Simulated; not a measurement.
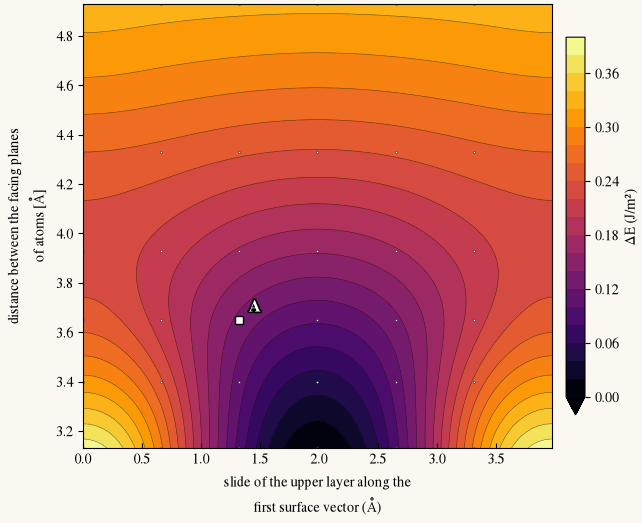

A bilayer of two Te₂Pt sheets (1T type), the upper one turned by 180 degrees about the normal (6 atoms in the cell). The upper layer of a bilayer is slid along a line and lifted, both layers rigid. The first coordinate is: slide of the upper layer along the first surface vector, from Te4 above Te3; the second: distance between the facing planes of atoms. The grid has 6 × 6 points; 24 points were computed and 12 follow by symmetry. Points are written as (first, second). Energies are in J/m², from the lowest grid point. Theory: DFT PBE+D3(BJ), scalar-relativistic, plane waves, PAW. Settings: cutoff 420 eV, k-mesh 9×9×1, gaussian smearing 0.05 eV, no spin polarisation.

Drawn: filled contours, dots at the grid points, the point A. Between grid points the surface is interpolated.

Q: Which way does the force act at A, and how strong is it?

A: A, at (1.32 Å, 3.65 Å), is not a stationary point. The computed force is 0.092 J/m² for each Å towards larger values of the first coordinate and 0.13 J/m² for each Å towards smaller values of the second coordinate.

PAW datasets: the set soft_1.

Time and hardware: the run behind this (6 atoms in its input) took 4.6 min (wall time) on 2 threads of AMD EPYC 9R45 (Zen 5). Launch command: `dft run input.yaml --threads 2 --pin off --max-ram 6144MiB --backend cpu --events-out ev --progress --plain --runs-dir out`. The host was shared, and the program was a development build.
